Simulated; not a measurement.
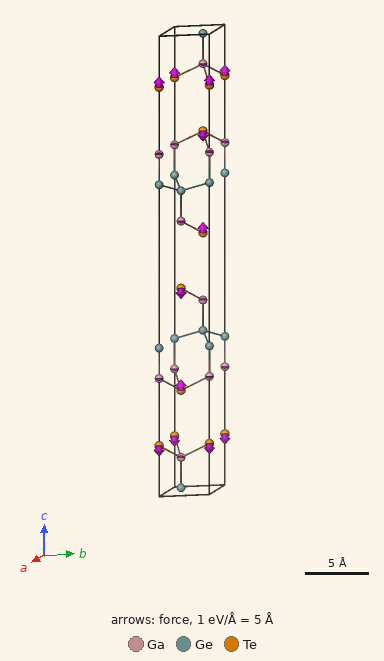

Starting geometry of solid GaGeTe (set up in R-3m) with the computed forces as purple arrows. Style: ball-and-stick. Shown: the conventional cell (3 times the calculation's cell), slightly off an axis. Lengths and directions refer to the drawn axes.

These are results of DFT PBE, scalar-relativistic, plane waves, PAW, not measurements. (plane-wave cutoff 420 eV; k-point mesh 12 × 12 × 12; occupations gaussian; smearing width 0.01 eV; no spin polarisation; cell relaxed at fixed volume; force threshold 0.01 eV/Å; at most 30 steps)

Question: What follows when this structure is relaxed?

Answer: It isn't relaxed: the largest force vector, on Te atoms, is 0.18 eV/Å. The final displacements follow the starting forces only in part (cosine between the two patterns 0.68). The largest moves relative to the cell, 0.12 Å, are those of Te atoms. By element the largest moves are Te 0.12 Å, Ga 0.08 Å, Ge 0.01 Å. The drawn cell changes at constant volume: a = b 4.160 → 4.123 Å (−0.9 %), c 37.863 → 38.544 Å (+1.8 %). Among the contacts that change: Ga–Te 2.724 → 2.699 Å, Ga–Ge 2.495 → 2.471 Å, Ge–Ge 2.537 → 2.514 Å. The space group stays R-3m (No. 166). Over 3 accepted moves (4 points after the start) the energy falls by 3.3 meV per atom. Largest force component: 0.18 eV/Å at the start, 0.0071 eV/Å at the end. Pressure: −1.19 GPa at the start and −0.11 GPa at the end. The SCF was repeated once at an unchanged geometry on a basis and grid sized afresh for the cell, which shifted the energy by less than 0.05 meV per atom at most.

The PBE fixed-volume relaxation behind this (6 atoms in its input) needed 7.7 min of wall time on one thread of Intel Xeon Platinum 8259CL (Skylake/Cascade Lake), with a peak memory of 1.4 GiB. Command: `dft run input.yaml --threads 1 --pin off --max-ram 2560MiB --backend cpu --events-out ev --progress --plain --runs-dir out`. The host was shared with other jobs. The program was a development build.
